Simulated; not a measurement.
**VS2: one candidate of a structure search**

The task: take a trial cell of VS2 to zero force and stress.

Computed with an electronic-structure code (DFT PBE, scalar-relativistic, plane waves, PAW, unless a step's input says otherwise).

### Step 1. The system as given

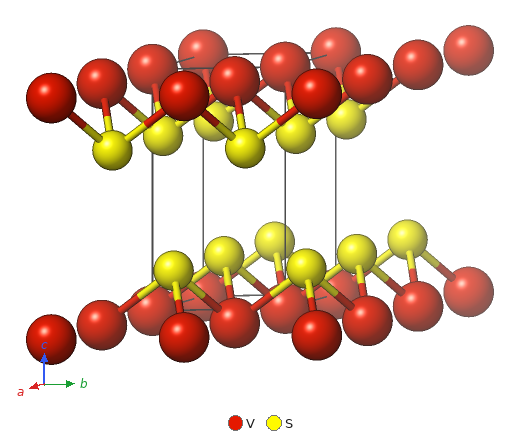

Start, viewed slightly off an axis; vanadium red, sulfur yellow. 3×2×1 cells are drawn. Atoms on the faces are drawn again on the opposite ones.

Coordinates:

```xyz
3
Lattice="3.2697 0.0000 0.0000 -1.6348 2.8316 0.0000 0.0000 0.0000 5.9331" Properties=species:S:1:pos:R:3 pbc="T T T"
V     0.0000    0.0000    0.0000
S     1.6348    0.9439    4.5128
S     0.0000    1.8877    1.4202
```

The start is a polymorph listed in a database, not an invented cell.

### Step 2. The guess as it stands, on a coarse mesh

input.yaml reads:

```yaml
crystal:
  lattice:
    - [3.2696652, 0.0, 0.0]
    - [-1.6348326, 2.83161312, 0.0]
    - [0.0, 0.0, 5.93307161]
  atoms:
    - { symbol: V, position: [0.0, 0.0, 0.0], spin: 2.0 }
    - { symbol: S, position: [0.66666667, 0.33333333, 0.76062334] }
    - { symbol: S, position: [0.33333333, 0.66666667, 0.23937666] }
basis:
  ecutwfc: 420
kpoints:
  mp_grid: { grid: [6, 6, 4] }
hamiltonian:
  xc: pbe
scf:
  occupations: { method: gaussian, width: 0.1 }
  lower_state_search: "off"
output:
  forces: true
  stress: true
  eigenvalues: true
  populations: true
magnetization:
  spin_polarized: true
```

On the command line:

```
$ dft run input.yaml --threads 1 --pin off --max-ram 2560MiB --backend cpu --events-out ev --progress --plain --runs-dir out
```

Standard output (excerpt; [...] marks lines left out):

```text
[...]
SCF converged after 19 iterations
Magnetization: 0.6249 μB (12.8125 up, 12.1875 down)
Absolute magnetization: 0.8176 μB (∫|ρ↑−ρ↓|, with the PAW one-centre terms)
Spin contamination: 0.0262 ħ² per cell (⟨S²⟩ above its minimum at these occupations)
Per-site moments (μB) at R_I (Å): [(0.5833729510936154, 0.9744651038979595), (-0.03327771990754345, 0.9744651038979595), (-0.03327771990754348, 0.9744651038979595)]
Free energy (F): -4719.096701 eV
[...]
E sigma→0 (E₀):  -4719.092692 eV
Entropy (-TS):   -0.008017 eV (-2.672 meV/atom)
Fermi energy:    8.274713 eV
[...]
--- Forces (eV/Å), atoms counted from 1 ---
  atom   1  V     -0.00000000     0.00000000     0.00000000
  atom   2  S     -0.00000000     0.00000000    -0.20345696
  atom   3  S      0.00000000    -0.00000000     0.20345696
[...]
--- Stress (GPa, compression-positive) ---
       -2.853212       0.000000      -0.000000
        0.000000      -2.853212      -0.000000
       -0.000000      -0.000000       2.608982
  P = ⅓ Tr σ = -1.0325 GPa (-10.325 kbar)
--- Band table (eV; the first three rows and the last of 48) ---
  k-point 0 ↑: bands = ["-56.8991", "-30.7244", "-30.7244", "-30.6547", "-6.1042", "-4.4826", "2.4132", "5.1375", "5.1375", "7.6165", "7.7220", "7.7220", "8.1017", "8.4619", "8.4619", "11.3692", "11.3692", "14.6962"]
[...]
--- Löwdin populations: 3 sites ---
  site symbol       q [e]    m [muB]
     0      V     12.3090     0.7232
     1      S      6.2486    -0.0538
     2      S      6.2486    -0.0538
  spilling = 0.007753 (of n_electrons = 25.000000)
```

Wall time 4.3 s (1 thread of Intel Xeon Platinum 8488C (Sapphire Rapids), shared host); peak memory 0.39 GiB.

Site by site:

```csv
atom,moment in the atom's sphere (μB),Löwdin electrons
V1,0.58,12.31
S2,-0.03,6.25
S3,-0.03,6.25
```

The Löwdin counts miss 0.19 of the 25 electrons, which the atomic orbitals do not span, so they are no charges.

From the probe: pressure -1.0 GPa, largest force 0.20 eV/Å, gap on this mesh none (metal). The coarse relaxation is skipped.

### Step 3. Relaxation on the finer mesh

input.yaml reads:

```yaml
crystal:
  lattice:
    - [3.2696652, 0.0, 0.0]
    - [-1.6348326, 2.83161312, 0.0]
    - [0.0, 0.0, 5.93307161]
  atoms:
    - { symbol: V, position: [0.0, 0.0, 0.0], spin: 0.64 }
    - { symbol: S, position: [0.66666667, 0.33333333, 0.76062334] }
    - { symbol: S, position: [0.33333333, 0.66666667, 0.23937666] }
basis:
  ecutwfc: 420
kpoints:
  mp_grid: { grid: [18, 18, 8] }
hamiltonian:
  xc: pbe
scf:
  occupations: { method: gaussian, width: 0.1 }
output:
  forces: true
  stress: true
  eigenvalues: true
  populations: true
  write_density: true
  write_potential: true
  elf: true
  volumetric_format: npy
magnetization:
  spin_polarized: true
relax:
  adjacent_minimum: "off"
  f_tol: 0.01
  max_steps: 80
  cell: { stress_tol: 0.05 }
```

On the command line:

```
$ dft run input.yaml --threads 1 --pin off --max-ram 2560MiB --backend cpu --events-out ev --progress --plain --runs-dir out
```

Standard output:

```text
Warning: RAYON_NUM_THREADS=1 ignored (pool sized by the plan → 1); use --threads N
Engine: dft, x86_64-unknown-linux-gnu
Pseudopotentials: kind: paw
Pseudopotential: V, paw, valence charge 13, recommended cutoff 420 eV (normal), V.paw
Pseudopotential: S, paw, valence charge 6, recommended cutoff 420 eV (normal), S.paw
Functional definition: PBE
  parameter kappa = 0.804
  parameter beta = 0.06672455060314922
  exchange = pbe_x(kappa = kappa, mu = beta*pi^2/3)
  correlation = pbe_c(beta = beta)
Crystal: 3 atoms, lattice volume = 54.931 Å³
Basis set: ecut = 420 eV, 1087 PW (Γ), exchange–correlation on 48×48×80 points (8 copies of the dense FFT grid, shifted against one another)
Bands: 17, of which v1, the nominal top of the filled ones, is band 13 counted from 1 (12 counted from 0)
Symmetry: 12 space group operations
Space group: P-3m1 (ITA 164), of the structure as read, at distance tolerance 3.8e-5 Å
Magnetic group: BNS 164.85 (UNI 1315), of the structure as read, at distance tolerance 3.8e-5 Å
k-points: 266 of 2592
Non-local potential: V, projectors of the file, l = 0: 3, l = 1: 2, l = 2: 3, l = 3: 1
Non-local potential: S, projectors of the file, l = 0: 2, l = 1: 2, l = 2: 2
PAW form: soft (Blöchl's): semilocal exchange-correlation on the pseudo side does not see the compensation charge
PAW one-centre angular grid: V, 590 points (default); XC on 64 Gauss nodes
PAW one-centre angular grid: S, 110 points (default); XC on 64 Gauss nodes
Initial density: superposition of atomic densities (chi_scale 0.1, normalization cell, long waves kept (reshape's long-wave potential 0.05 eV rms))
Starting moments: Σ|m| = 0.64 μB on 1 of 3 sites
Initial wavefunctions: pseudopotential atomic-orbital guess
Functional: x = pbe(κ = 0.804, μ = 0.2195149727645171), c = pbe(β = 0.06672455060314922)
SCF iter   1: F=—  HF=-4719.921161 eV  |F-HF|=—  |Δ(HF+E_count)|=         —  Δρ=2.73e-2 (↑2.73e-2 ↓2.62e-2)  dr2=2.14e0  dr2_m=9.44e-3  M=0.558 μB ∫|m|=0.641 μB  β_m=0.30  ethr=3.10e-3  ⟨swp⟩=5.1  Hψ=45435  notcnv=0
Mixer restart at iter 1: flushing history
preconditioner: auto → Kerker (q_TF=auto, 2.393 Å⁻¹)  [metal: Δε(μ)=0.006 eV  Ē_g=7.556 eV  σ=0.100 eV  W_gap=0.03  n_scr=10 (ndim 8)  ℏωp=20.7 eV  f_vac=0.002  D(μ)=1.87/eV (n_scr^D=22)]
spin=Collinear: Kerker preconditioning applied to the charge; magnetization (m = ρ↑ − ρ↓) channel mixes plain (no charge-response kernel on spin).
SCF iter   2: F=—  HF=-4719.263698 eV  |F-HF|=—  |Δ(HF+E_count)|=   6.57e-1  Δρ=1.64e-2 (↑1.51e-2 ↓1.64e-2)  dr2=1.32e0  dr2_m=4.69e-3  M=0.566 μB ∫|m|=0.669 μB  β_m=0.46  ethr=3.10e-3  ⟨swp⟩=2.3  Hψ=17338  notcnv=0  defer=54
SCF iter   3: F=—  HF=-4719.163940 eV  |F-HF|=—  |Δ(HF+E_count)|=   9.98e-2  Δρ=1.00e-2 (↑1.00e-2 ↓9.78e-3)  dr2=9.01e-1  dr2_m=1.63e-3  M=0.575 μB ∫|m|=0.702 μB  β_m=0.73  ethr=3.10e-3  ⟨swp⟩=2.8  Hψ=14257  notcnv=0  defer=54
SCF iter   4: F=—  HF=-4719.129610 eV  |F-HF|=—  |Δ(HF+E_count)|=   3.43e-2  Δρ=4.55e-3 (↑4.08e-3 ↓4.55e-3)  dr2=1.22e-1  dr2_m=1.94e-4  M=0.586 μB ∫|m|=0.736 μB  β_m=0.77  ethr=3.10e-3  ⟨swp⟩=2.1  Hψ=14478  notcnv=0  defer=54
SCF iter   5: F=—  HF=-4719.097377 eV  |F-HF|=—  |Δ(HF+E_count)|=         —  Δρ=5.03e-3 (↑3.64e-3 ↓5.03e-3)  dr2=5.21e-2  dr2_m=3.27e-4  M=0.609 μB ∫|m|=0.779 μB  β_m=0.77  ethr=4.89e-4  ⟨swp⟩=2.0  Hψ=15059  notcnv=0  defer=52
Mixer restart at iter 5: flushing history
SCF iter   6: F=—  HF=-4719.103359 eV  |F-HF|=—  |Δ(HF+E_count)|=   5.98e-3  Δρ=3.95e-3 (↑3.95e-3 ↓1.37e-3)  dr2=9.88e-3  dr2_m=2.21e-3  M=0.640 μB ∫|m|=0.829 μB  β_m=0.70  ethr=2.08e-4  ⟨swp⟩=2.0  Hψ=17601  notcnv=0  defer=52
SCF iter   7: F=—  HF=-4719.102506 eV  |F-HF|=—  |Δ(HF+E_count)|=   8.53e-4  Δρ=1.12e-3 (↑1.12e-3 ↓1.12e-3)  dr2=2.73e-3  dr2_m=4.21e-4  M=0.639 μB ∫|m|=0.831 μB  β_m=0.85  ethr=3.95e-5  ⟨swp⟩=2.0  Hψ=19664  notcnv=0  defer=52
SCF iter   8: F=—  HF=-4719.103374 eV  |F-HF|=—  |Δ(HF+E_count)|=   8.68e-4  Δρ=9.60e-4 (↑9.60e-4 ↓2.74e-4)  dr2=1.62e-3  dr2_m=1.10e-4  M=0.652 μB ∫|m|=0.854 μB  β_m=0.93  ethr=1.09e-5  ⟨swp⟩=2.3  Hψ=12448  notcnv=0  defer=52
SCF iter   9: F=—  HF=-4719.103338 eV  |F-HF|=—  |Δ(HF+E_count)|=   3.59e-5  Δρ=4.85e-4 (↑4.85e-4 ↓3.15e-4)  dr2=4.02e-4  dr2_m=4.58e-6  M=0.655 μB ∫|m|=0.861 μB  β_m=0.96  ethr=6.47e-6  ⟨swp⟩=2.0  Hψ=12734  notcnv=0  defer=52
SCF iter  10: F=—  HF=-4719.103416 eV  |F-HF|=—  |Δ(HF+E_count)|=   7.77e-5  Δρ=1.53e-4 (↑1.53e-4 ↓8.06e-5)  dr2=3.27e-5  dr2_m=8.51e-7  M=0.656 μB ∫|m|=0.864 μB  β_m=0.98  ethr=1.61e-6  ⟨swp⟩=2.5  Hψ=12950  notcnv=0  defer=52
SCF iter  11: F=—  HF=-4719.103425 eV  |F-HF|=—  |Δ(HF+E_count)|=   9.47e-6  Δρ=1.85e-5 (↑1.40e-5 ↓1.85e-5)  dr2=3.22e-7  dr2_m=1.12e-7  M=0.656 μB ∫|m|=0.864 μB  β_m=0.99  ethr=1.31e-7  ⟨swp⟩=2.7  Hψ=15865  notcnv=0  defer=52
SCF iter  12: F=—  HF=-4719.103425 eV  |F-HF|=—  |Δ(HF+E_count)|=   2.19e-7  Δρ=2.52e-6 (↑2.52e-6 ↓1.71e-6)  dr2=8.03e-9  dr2_m=6.14e-10  M=0.656 μB ∫|m|=0.863 μB  β_m=1.00  ethr=1.29e-9  ⟨swp⟩=2.0  Hψ=13510  notcnv=0  defer=52
SCF iter  13: F=-4719.103425 eV  HF=-4719.103425 eV  |F-HF|=6.58e-9  |Δ(HF+E_count)|=   3.99e-9  Δρ=1.63e-6 (↑1.12e-6 ↓1.63e-6)  dr2=7.67e-9  dr2_m=5.22e-11  M=0.656 μB ∫|m|=0.863 μB  ethr=3.21e-11  ⟨swp⟩=5.5  Hψ=50015  notcnv=0
SCF 1 converged in 13 iterations: F = -4719.103425 eV  dr2 = 7.67e-9
relax step   1: F+E_penalty+E_count = -4719.10342549 eV  Δ(F+E_penalty+E_count) = +0.000e0 eV  max|allowed force component| = 1.532e-1 eV/Å  Δτ_max = 0.0000 Å  P = -0.829 GPa  Ω = 54.931 Å³  (13 SCF iters, dr2 threshold 1.00e-7 eV, accepted)
[... from here on, the SCF cycles and remarks between the steps are left out ...]
relax step   2: F+E_penalty+E_count = -4719.12924951 eV  Δ(F+E_penalty+E_count) = -2.582e-2 eV  max|allowed force component| = 3.027e-1 eV/Å  Δτ_max = 0.0293 Å  P = -0.677 GPa  Ω = 53.302 Å³  energy of the carried Pulay correction = +2.459e-4 eV  (9 SCF iters, dr2 threshold 3.00e-7 eV, accepted)
relax step   3: F+E_penalty+E_count = -4719.14131520 eV  Δ(F+E_penalty+E_count) = -1.207e-2 eV  max|allowed force component| = 4.310e-2 eV/Å  Δτ_max = 0.0476 Å  P = -0.056 GPa  Ω = 54.801 Å³  energy of the carried Pulay correction = +1.935e-5 eV  (10 SCF iters, dr2 threshold 3.00e-7 eV, accepted)
relax step   4: F+E_penalty+E_count = -4719.14486033 eV  Δ(F+E_penalty+E_count) = -3.545e-3 eV  max|allowed force component| = 6.871e-2 eV/Å  Δτ_max = 0.0398 Å  P = +0.458 GPa  Ω = 56.055 Å³  energy of the carried Pulay correction = -1.656e-4 eV  (11 SCF iters, dr2 threshold 1.80e-7 eV, accepted)
relax step   5: F+E_penalty+E_count = -4719.14580573 eV  Δ(F+E_penalty+E_count) = -9.454e-4 eV  max|allowed force component| = 3.850e-2 eV/Å  Δτ_max = 0.0158 Å  P = +0.222 GPa  Ω = 56.813 Å³  energy of the carried Pulay correction = -2.753e-4 eV  (8 SCF iters, dr2 threshold 3.00e-7 eV, accepted)
relax step   6: F+E_penalty+E_count = -4719.14597064 eV  Δ(F+E_penalty+E_count) = -1.649e-4 eV  max|allowed force component| = 1.358e-3 eV/Å  Δτ_max = 0.0064 Å  P = +0.010 GPa  Ω = 57.186 Å³  energy of the carried Pulay correction = -3.288e-4 eV  (7 SCF iters, dr2 threshold 3.00e-7 eV, accepted)
relax step   7: F+E_penalty+E_count = -4719.14804299 eV  Δ(F+E_penalty+E_count) = -2.072e-3 eV  max|allowed force component| = 6.698e-4 eV/Å  Δτ_max = 0.0000 Å  P = +0.082 GPa  Ω = 57.186 Å³  stress off target by 2.08e-1 GPa  SCF on the basis re-selected at this cell (its energy is not comparable with the rows above)  (12 SCF iters)
relax step   8: F+E_penalty+E_count = -4719.14877327 eV  Δ(F+E_penalty+E_count) = -7.303e-4 eV  max|allowed force component| = 7.985e-3 eV/Å  Δτ_max = 0.0208 Å  P = +0.098 GPa  Ω = 58.063 Å³  energy of the carried Pulay correction = -1.489e-4 eV  (8 SCF iters, dr2 threshold 1.08e-7 eV, accepted)
relax step   9: F+E_penalty+E_count = -4719.14901602 eV  Δ(F+E_penalty+E_count) = -2.427e-4 eV  max|allowed force component| = 1.087e-2 eV/Å  Δτ_max = 0.0246 Å  P = +0.064 GPa  Ω = 59.178 Å³  energy of the carried Pulay correction = -3.814e-4 eV  (8 SCF iters, dr2 threshold 7.76e-8 eV, accepted)
relax step  10: F+E_penalty+E_count = -4719.14900881 eV  Δ(F+E_penalty+E_count) = +7.207e-6 eV  max|allowed force component| = 3.320e-4 eV/Å  Δτ_max = 0.0027 Å  P = +0.007 GPa  Ω = 59.333 Å³  energy of the carried Pulay correction = -4.182e-4 eV  (7 SCF iters, dr2 threshold 3.15e-8 eV, accepted)
relax step  11: F+E_penalty+E_count = -4719.14896080 eV  Δ(F+E_penalty+E_count) = +4.801e-5 eV  max|allowed force component| = 7.888e-4 eV/Å  Δτ_max = 0.0053 Å  P = +0.000 GPa  Ω = 59.580 Å³  energy of the carried Pulay correction = -4.790e-4 eV  (12 SCF iters, accepted)
relax step  12: F+E_penalty+E_count = -4719.14951157 eV  Δ(F+E_penalty+E_count) = -5.508e-4 eV  max|allowed force component| = 5.202e-4 eV/Å  Δτ_max = 0.0000 Å  P = -0.003 GPa  Ω = 59.580 Å³  stress off target by 2.29e-2 GPa  SCF on the basis re-selected at this cell (its energy is not comparable with the rows above)  (7 SCF iters)
basis re-selected at this cell: Δ(F+E_penalty+E_count) = -5.508e-4 eV, ΔP = -0.003 GPa vs the last step (what re-selecting the basis moved, of the pressure what is left beyond the Pulay correction that the steps carried, after the strain that the cell walked since its last selection, with what the two solves' SCF thresholds leave and, on support functions, any second-order correction that the steps lacked; it is no measure of the basis error at this ecutwfc). The dense FFT grid was sized anew with the basis: this SCF ran on 24×24×48 points, the steps before it on 24×24×45, so part of this shift can come from that change (see relax.cell in the input reference). This SCF's stress stands 2.29e-2 GPa from its target on what of the cell is left free (relax.cell.stress_tol is 5.00e-2 GPa) and its largest allowed force component is 5.20e-4 eV/Å (relax.f_tol is 1.00e-2 eV/Å): within both
SCF converged after 7 iterations
Magnetization: 0.4654 μB (12.7327 up, 12.2673 down)
Absolute magnetization: 0.6079 μB (∫|ρ↑−ρ↓|, with the PAW one-centre terms)
Spin contamination: 0.0125 ħ² per cell (⟨S²⟩ above its minimum at these occupations)
Per-site moments (μB) at R_I (Å): [(0.4235454297984831, 0.9709547376133426), (-0.02162706910399426, 0.9709547376133432), (-0.02162706910399435, 0.9709547376133426)]
Free energy (F): -4719.149512 eV
Harris-Foulkes:  -4719.149512 eV  (|F-HF|=4.64e-11)
Internal energy: -4719.141656 eV  (E = F + TS)
E sigma→0 (E₀):  -4719.145584 eV
Entropy (-TS):   -0.007855 eV (-2.618 meV/atom)
Fermi energy:    7.182255 eV
--- Per-component energies (eV) ---
  E_band       = -272.786581
  E_kinetic    = 549.189790
  E_local      = -2596.924077  (includes V_loc(G=0)·N_el)
  E_nonlocal   = 9.951307
  E_hartree    = 1155.609671
  E_xc         = -324.729574
  E_vxc        = -340.318955  (∫ρ·V_xc dr)
  E_paw        = -2312.256331  (= ΣΔE_a)
  E_vpaw       = -205.904093  (= ΣTr[D̂ρ^β])
  E_aug_tail   = 0.000264  (compensation charges beyond the density's cutoff)
  E_ewald      = -1199.982705
  E_smearing   = -0.007855  (= −TS)
  E_closure    = -0.000000  (closes the sum)
  Σ components = -4719.149512   (vs F -4719.149512, Δ=0.00e0)
--- Forces (eV/Å), atoms counted from 1 ---
  atom   1  V      0.00000000     0.00000000     0.00000000
  atom   2  S     -0.00000000     0.00000000    -0.00052020
  atom   3  S      0.00000000    -0.00000000     0.00052020
  max |Σ_I F_I| component: 4.63e-18 eV/Å
--- Stress (GPa, compression-positive) ---
       -0.015892      -0.000000       0.000000
       -0.000000      -0.015892      -0.000000
       -0.000000      -0.000000       0.022927
  P = ⅓ Tr σ = -0.0030 GPa (-0.030 kbar)
--- Band table (eV; the first three rows and the last of 532) ---
  k-point 0 ↑: bands = ["-57.8371", "-31.6498", "-31.6498", "-31.6076", "-7.2360", "-5.9418", "1.5074", "4.3182", "4.3182", "5.6095", "6.8118", "6.8118", "6.9614", "7.6200", "7.6200", "10.4705", "10.4705"]
  k-point 1 ↑: bands = ["-57.8371", "-31.6498", "-31.6498", "-31.6076", "-7.2286", "-5.9550", "1.5612", "4.3185", "4.3185", "5.4413", "6.8116", "6.8116", "7.0550", "7.6175", "7.6175", "10.4752", "10.4752"]
  k-point 2 ↑: bands = ["-57.8371", "-31.6498", "-31.6498", "-31.6076", "-7.2101", "-5.9874", "1.7014", "4.3194", "4.3194", "5.0853", "6.8113", "6.8113", "7.2211", "7.6115", "7.6115", "10.4865", "10.4865"]
  k-point 265 ↓: bands = ["-57.3467", "-31.2991", "-31.2991", "-31.0678", "-4.9327", "-4.9327", "2.3590", "2.3590", "2.5439", "3.7850", "4.3475", "4.3475", "8.3146", "8.3316", "8.3316", "10.1505", "10.1505"]
--- Relaxed structure (10 steps of the walk, 10 accepted, 2 SCFs on fresh bases) ---
  F+E_penalty+E_count = -4719.14951157 eV   max|allowed force component| = 5.202e-4 eV/Å   (the final SCF, on the basis selected at the relaxed cell)
  cell:  # Å, volume = 59.5800 Å³
    - [3.190863525080625, 3.865329063287627e-32, 6.19936866470534e-17]
    - [-1.5954317625403125, 2.763368872728986, -3.099684332352672e-17]
    - [1.124925520124043e-16, -4.653579839844482e-32, 6.756990871517871]
  atoms:
    - { symbol: V, position: [-4.982099047086584e-34, 1.235803028339482e-34, 4.873033705545783e-20] }
    - { symbol: S, position: [0.6666666666666665, 0.33333333333333326, 0.7831663450947143] }
    - { symbol: S, position: [0.33333333333333326, 0.6666666666666665, 0.2168336549052854] }
--- Löwdin populations: 3 sites ---
  site symbol       q [e]    m [muB]
     0      V     12.3395     0.5269
     1      S      6.2275    -0.0342
     2      S      6.2275    -0.0342
  spilling = 0.008218 (of n_electrons = 25.000000)
```

Run time: 5.8 min. Hardware: 1 thread of Intel Xeon Platinum 8488C (Sapphire Rapids), shared host; peak memory 0.76 GiB.

Relaxation path:

```
step  E - E(step 1) (eV/cell)  largest force component (eV/Å)  pressure (GPa)  volume (Å³)
   1                   0.0000                          0.1532           -0.83        54.93
   2                  -0.0258                          0.3027           -0.68        53.30
   3                  -0.0379                          0.0431           -0.06        54.80
   4                  -0.0414                          0.0687            0.46        56.06
   5                  -0.0424                          0.0385            0.22        56.81
   6                  -0.0425                          0.0014            0.01        57.19
   7                  -0.0446                          0.0007            0.08        57.19
   8                  -0.0453                          0.0080            0.10        58.06
   9                  -0.0456                          0.0109            0.06        59.18
  10                  -0.0456                          0.0003            0.01        59.33
  11                  -0.0455                          0.0008            0.00        59.58
  12                  -0.0461                          0.0005            0.00        59.58
```

Step 1 is the start. Steps 7, 12 each repeat the geometry before them on a plane-wave basis chosen anew, so the energy can jump there without any move.

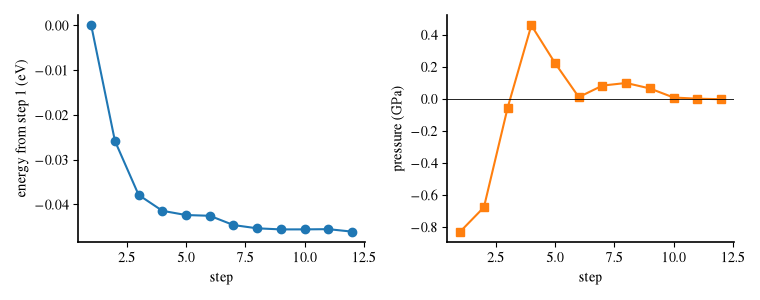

Energy and pressure along the relaxation.

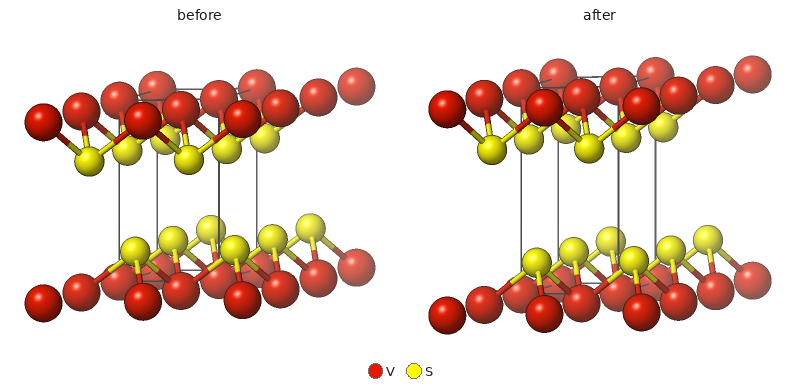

Before and after, at one scale.

|  | before | after | change |
| --- | --- | --- | --- |
| a (Å) | 3.270 | 3.191 | -2.4 % |
| b (Å) | 3.270 | 3.191 | -2.4 % |
| c (Å) | 5.933 | 6.757 | +13.9 % |
| volume (Å³/atom) | 18.31 | 19.86 | +8.5 % |
| shortest distance (Å) | 2.362 | 2.354 | -0.4 % |
| space group (0.01 Å) | P-3m1 | P-3m1 | same |

The end holds layers, chains or molecules that no bond joins, and this functional has no dispersion term, so the space between them comes out too large.

The run keeps the 12 symmetry operations of the start, so it could not have lowered the symmetry.

By site:

```csv
atom,moment in the atom's sphere (μB),Löwdin electrons
V1,0.42,12.34
S2,-0.02,6.23
S3,-0.02,6.23
```

The Löwdin counts miss 0.21 of the 25 electrons, which the atomic orbitals do not span, so they are no charges.

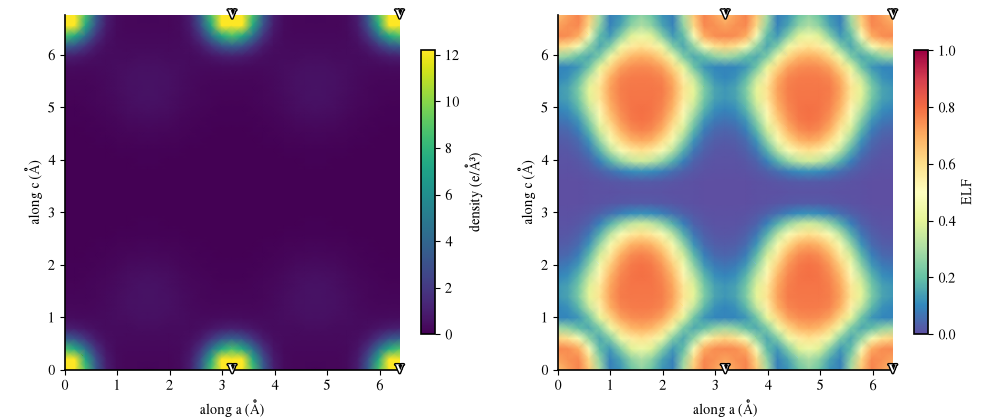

Density (left) and ELF (right) in a lattice plane of the grid's cell (edges 3.19 and 6.76 Å, at 0.000 of the third edge), which holds V. Only atoms in the plane are labelled; the density scale stops at 12.19 e/Å³. Both are smooth fields of the valence electrons: close to the nuclei they are not physical.

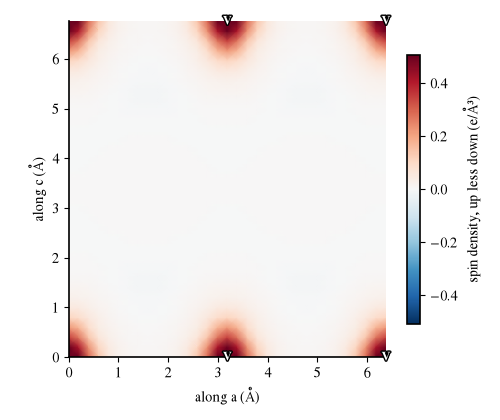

Spin density in a lattice plane of the grid's cell (edges 3.19 and 6.76 Å, at 0.000 of the third edge), which holds V.

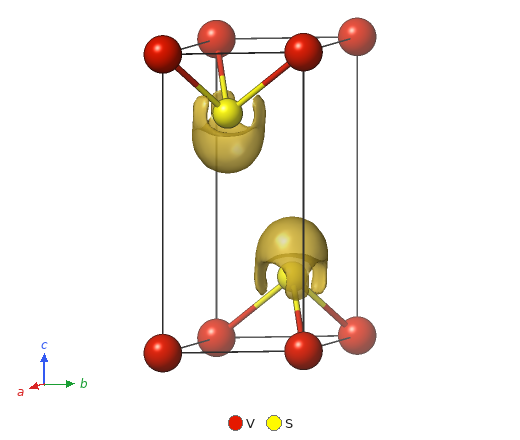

Surface of ELF = 0.85, drawn in one cell.

Maxima of ELF outside the ion cores: 0.95 beside S, off the lines to its neighbours, 0.9 Å from S.

(Part 1 of 2 ends here.)
